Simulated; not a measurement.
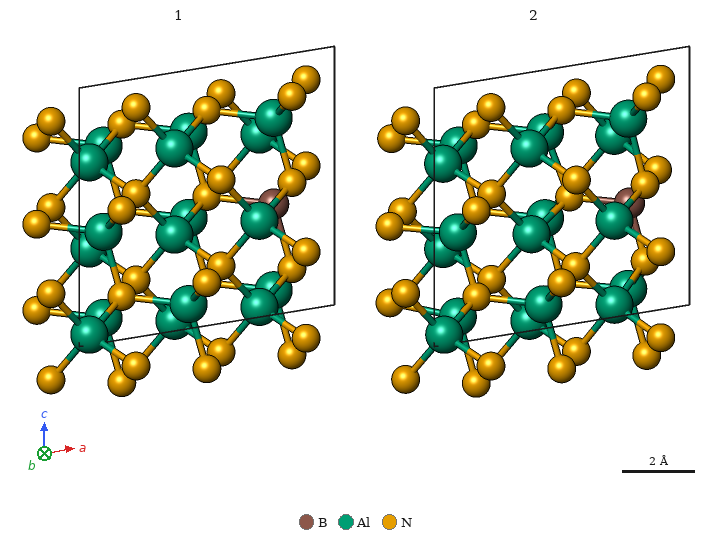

Two geometries of a defect cell of composition Al₁₇BN₁₈, drawn at one scale. One is the start of a relaxation, the other its converged end. The picture is a ball-and-stick view of the cell of the calculation (origin shifted), seen along the b axis.

Level of theory: DFT PBE, scalar-relativistic, plane waves, PAW. Settings: plane-wave cutoff 420 eV; k-point mesh 2 × 2 × 2; occupations gaussian; smearing width 0.02 eV; mesh shifted by (0.5, 0.5, 0.5); no spin polarisation; atoms relaxed in a fixed cell; force threshold 0.03 eV/Å; at most 40 steps.

**Which geometry has the lower energy?**

Structure 2 is the relaxed one. The largest moves, 0.22 Å, are those of N atoms. Largest moves by element: N 0.22 Å, Al 0.06 Å, B 0.05 Å. The lattice vectors keep their values. Some distances before and after: B–N 1.915 → 1.658 Å, B–N 1.902 → 1.700 Å, Al–N 1.902 → 1.959 Å, Al–N 1.915 → 1.943 Å. Bond angles that change, for instance: B–N–Al 108.2° → 113.9°, Al–N–Al 108.2° → 102.7°, Al–N–Al 110.7° → 105.6°. After 5 accepted moves (6 points after the start) the energy has fallen by 1.398 eV per cell of the calculation. The largest force component goes from 2.5 to 0.013 eV/Å. 1 step only repeated the SCF at the same geometry. Cost: 17 s on 8 threads of Arm Neoverse V1, with other jobs on the host, peak memory 0.74 GiB.

Limits of the set-up: the periodic images lie only 7.4 Å apart, so the values are limited by the cell's size.
